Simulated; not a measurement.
System: LiBi.

```
CELL_PARAMETERS angstrom
3.32637 0.00000 0.00000
0.00000 3.32637 0.00000
0.00000 0.00000 4.39210
ATOMIC_POSITIONS crystal
Li 0.50000 0.50000 0.52315
Bi 0.00000 0.00000 0.97685
```

Space group P4mm; a structure from a database of computed crystals, not necessarily the ambient phase; changed on purpose from its base cell (strained and moved within a subgroup).

All numbers below come from DFT PBE, scalar-relativistic, plane waves, PAW.

**What can the converged valence pseudo-density and electron localisation function tell about the bonding?**

Li–Bi (3.08 Å): the density is about 0.15 e/Å³ at the midpoint; the ELF is about 0.50 at the midpoint.
Li–Bi (3.36 Å): ρ is about 0.1 e/Å³ halfway, with its minimum of 0.04 e/Å³ about 1.0 Å from Li; the ELF is about 0.45 at the midpoint.

**Metal or insulator at this level of theory?**

It has no gap at the Fermi level at this level of theory.

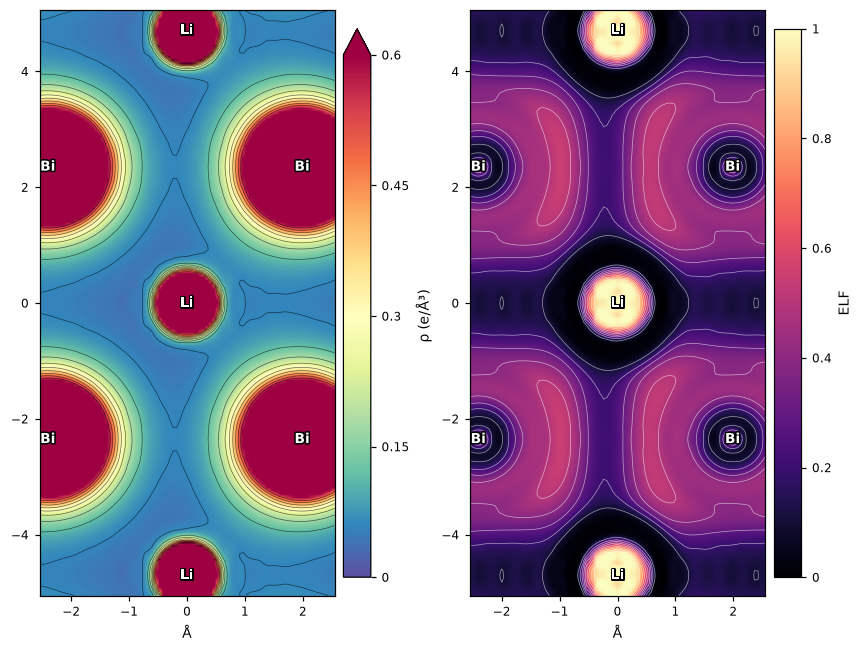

Computed valence pseudo-density and electron localisation function on the (11̄0) plane of the conventional cell, in this order. 

In a PAW calculation such maps are meaningful between the atoms, not at the nuclei.

Run time: the PBE single point behind this (2 atoms in its input) took 21 s (wall time) on one thread (processor not recorded). The command was `dft run input.yaml --threads 1 --pin off --max-ram 1331MiB --backend cpu --events-out ev --progress --plain --runs-dir out`. The program was a development build.
